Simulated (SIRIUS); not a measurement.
System: WS₂, space group P-6m2 (No. 187).

The given structure:
```
CELL_PARAMETERS angstrom
3.18352 0.00000 0.00000
-1.59176 2.75701 0.00000
0.00000 0.00000 16.95058
ATOMIC_POSITIONS crystal
W 0.00000 0.00000 0.00000
S 0.33333 0.66667 0.09200
S 0.33333 0.66667 0.90800
```

Method: all-electron LAPW DFT, no spin polarisation; energies at scaled volumes of the given cell, shape and fractions fixed, counted from the fit's minimum, third-order Birch-Murnaghan fit (SIRIUS 7.12.0). Level: LDA.

- k mesh: 10×10×2
- occupations: Fermi–Dirac
- smearing width: 0.05 eV
- potentials: all electron FP LAPW
- program settings: basis apw+lo standard, gk cutoff 3.91 1/bohr, pw cutoff 20 1/bohr

What does the calculation give for the energy against volume? The volume takes the values 46.62, 47.61, 48.60, 49.59, 50.58, 51.58, 52.57 Å³/atom.

A third-order Birch–Murnaghan fit gives V0 = 47.87 Å³/atom, B0 = 63 GPa and B′ = 4.3. The energy is 6.79 meV/atom at volume 46.62 Å³/atom and 76.69 meV/atom at 52.57 Å³/atom; the lowest computed point is at volume 47.61 Å³/atom (0.31 meV/atom).

```csv
volume (Å³/atom),energy (meV/atom)
46.62,6.79
47.61,0.31
48.60,2.11
49.59,11.39
50.58,27.37
51.58,49.38
52.57,76.69
```

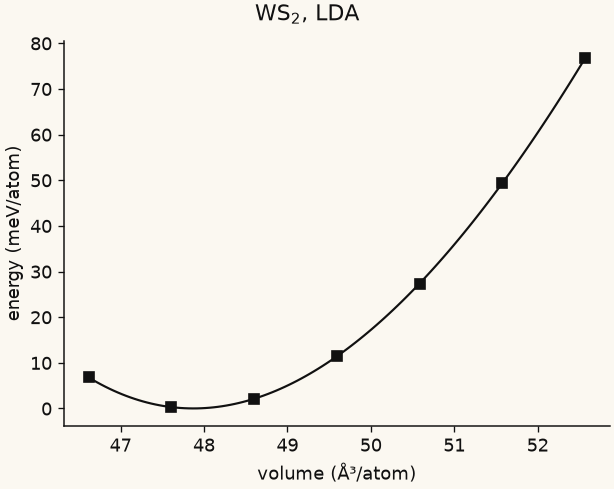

Limits of the calculation: the atomic fractions, and in a volume scan the shape, are frozen while scaling, which makes layered, chain and framework solids too stiff.

Cost: the LDA equation of state behind this (3 atoms in its input) needed 73 min (wall time) on 2 threads of Intel Xeon at 2.5 GHz (Skylake/Cascade Lake). The host was shared, so the time is rough.
